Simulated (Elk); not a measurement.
Program: Elk.

```
tasks
  0
  21
  10

xctype
  100 208 12

rgkmax
  8.0

gmaxvr
  16.0

lmaxapw
  10

lmaxo
  7

lmaxi
  3

nrmtscf
  2.0

nempty
  8

epspot
  1e-06

epsengy
  0.001

maxscl
  150

hmaxvr
  6.0

lradstp
  4

swidth
  0.0005

tforce
  .false.

sppath
  './'

avec
  0.00000000000 4.55046050810 4.55046050810
  4.55046050810 0.00000000000 4.55046050810
  4.55046050810 4.55046050810 0.00000000000

atoms
  2
  'Ag.in'
  1
  0.000000000000 0.000000000000 0.000000000000   0.000 0.000 0.000
  'O.in'
  1
  0.750000000000 0.750000000000 0.750000000000   0.000 0.000 0.000

ngridk
  10 10 10

wplot
  120 100 1
  -0.55 0.3

plot1d
  8 30
  0.0000000000 0.0000000000 0.0000000000
  -0.5000000000 -0.5000000000 0.0000000000
  -0.3750000000 -0.3750000000 0.2500000000
  -0.3750000000 0.0000000000 0.3750000000
  0.0000000000 0.0000000000 0.0000000000
  0.0000000000 0.0000000000 0.5000000000
  -0.5000000000 -0.2500000000 0.2500000000
  -0.5000000000 -0.5000000000 0.0000000000
```

Q: How does the iteration go?

A: Not converged after 150 loops. The potential change stalls around 0.3 from about step 27 on.

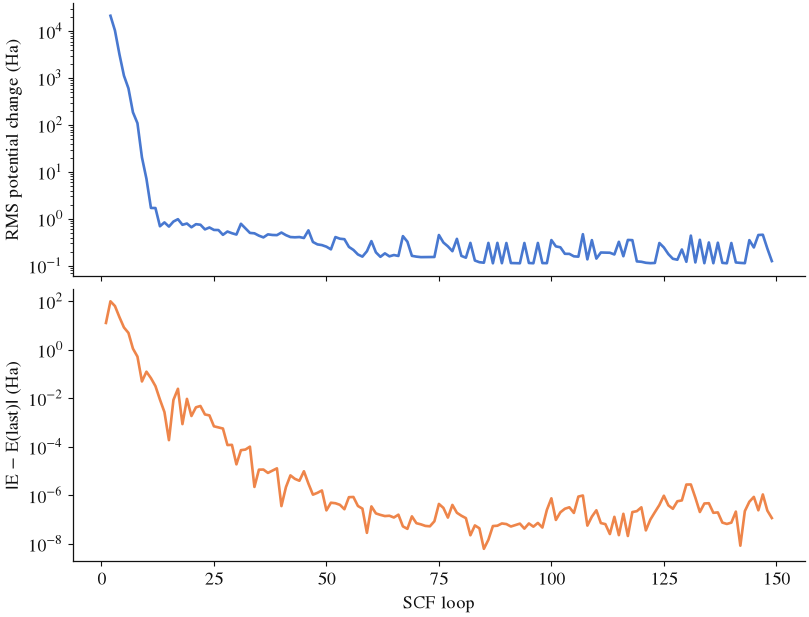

SCF loops of a calculation: RMS potential change, distance of the total energy from its last value. The target for the potential change is 10⁻⁶ Ha, and the program also tests an averaged energy change.

The Elk run behind this (2 atoms in its input) lasted 26 min of wall time on one thread (processor not recorded).
